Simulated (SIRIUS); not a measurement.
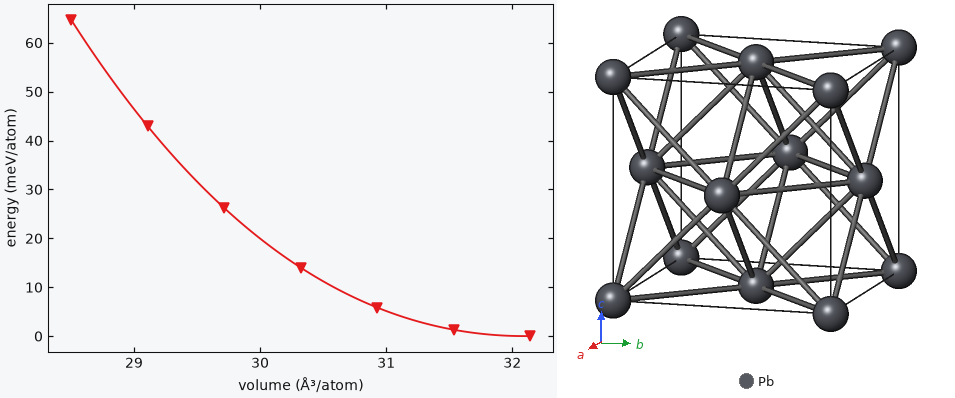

Plotted: energy against volume for Pb, space group Fm-3m (No. 225). The conventional cell is drawn beside the plot.

Starting cell:
```
Pb
1.0
     0.00000    2.47502    2.47502
     2.47502    0.00000    2.47502
     2.47502    2.47502    0.00000
Pb
1
Cartesian
  0.0000 0.0000 0.0000
```

Calculation (SIRIUS 7.10.0): plane-wave DFT, no spin polarisation; energies at scaled volumes of the given cell, shape and fractions fixed, counted from the fit's minimum, third-order Birch-Murnaghan fit. Level: PBE.

- k mesh: 8×8×8
- occupations: Fermi–Dirac
- smearing width: 0.05 eV
- potentials: jth pbe 2.0
- wave cutoff: 557.3 eV
- density cutoff: 5442 eV

From this curve and the settings, what does the calculation give for the pressure at the same points?

The pressure falls from 6.13 GPa at volume 28.50 Å³/atom to −0.34 GPa at 32.14 Å³/atom, and changes sign near 31.89 Å³/atom.

| volume (Å³/atom) | pressure (GPa) |
| --- | --- |
| 28.50 | 6.13 |
| 29.11 | 4.75 |
| 29.72 | 3.51 |
| 30.32 | 2.38 |
| 30.93 | 1.37 |
| 31.54 | 0.47 |
| 32.14 | −0.34 |

Keep in mind: the fit and the printed pressures may not fully agree, or the minimum may lie near the end of the range; spin-orbit coupling left out, heavy elements.

The SIRIUS run behind this took 5.4 min on one thread of Arm Neoverse V1. The host was shared with other jobs.
